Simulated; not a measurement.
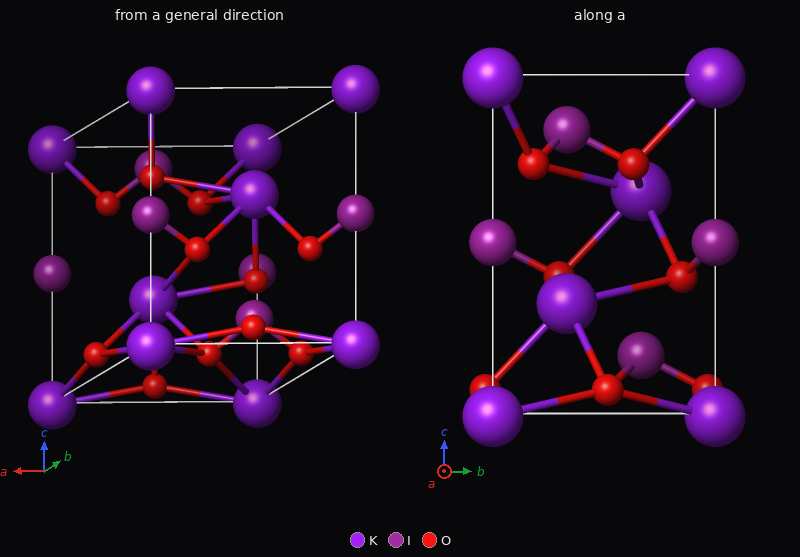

Shown here is a ball-and-stick view of the crystal, taken from a general direction and along the a axis. The wireframe shows the conventional unit cell.

Question: What composition does the cell have?

Answer: KIO3. The cell holds 3 K, 3 I, 9 O, counting shared atoms by their share.

Question: To which lattice type does it belong?

Answer: Rhombohedral (trigonal R) lattice; the crystal system is trigonal.

Question: What is the Hermann-Mauguin symbol of the space group?

Answer: R3m (No. 160), with K on 3a, I on 3a and O on 9b.

The starting point was a structure as deposited in the Crystallography Open Database. Earlier steps of the study may have refined or changed the cell and positions. A calculation with the program used it as input.

The PBE single point behind this (5 atoms in its input) took 67 s (wall time) on one thread of Arm Neoverse V2, with a peak memory of 0.44 GiB. The host was shared with other jobs. The program was a development build.
